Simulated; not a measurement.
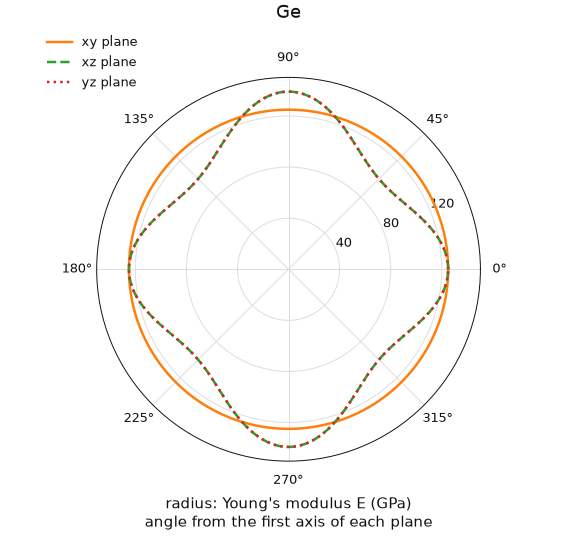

Plotted: Young's modulus as a function of direction in the xy, xz and yz planes for Ge, space group P6_3/mmc (No. 194).

Structure:
```yaml
crystal:
  lattice:
    - [3.99759, 0.00000, 0.00000]
    - [-1.99879, 3.46201, 0.00000]
    - [0.00000, 0.00000, 6.59938]
  atoms:
    - { symbol: Ge, position: [0.33333, 0.66667, 0.93710] }
    - { symbol: Ge, position: [0.66667, 0.33333, 0.43710] }
    - { symbol: Ge, position: [0.33333, 0.66667, 0.56290] }
    - { symbol: Ge, position: [0.66667, 0.33333, 0.06290] }
```

Calculation: plane-wave DFT, no spin polarisation; elastic constants in Voigt order on the axes of the given cell. Level: PBEsol.

- k mesh: 8×8×4
- occupations: Fermi–Dirac
- smearing width: 0.05 eV
- potentials: built-in PAW
- wave cutoff: 420 eV
- density cutoff: 1680 eV
- program settings: xc grid level 2, xc grid task forces

> Between which limits does E lie over all directions?

Over all directions E runs from 100 to 139 GPa, a ratio of 1.39.

> What is E along the Cartesian axes and along their diagonal?

E is 125 GPa along x, 125 GPa along y and 139 GPa along z, and 101 GPa along the body diagonal x + y + z.

Timing: the PBEsol elastic-constant run behind this (4 atoms in its input) took 1.7 min of wall time on 2 threads of Arm Neoverse V2, with a peak memory of 0.49 GiB. Launch command: `dft run input.yaml --threads 2 --pin off --max-ram 5632MiB --backend cpu --events-out ev --progress --plain --runs-dir out`. The host was shared, so the time is rough. The program was a development build.
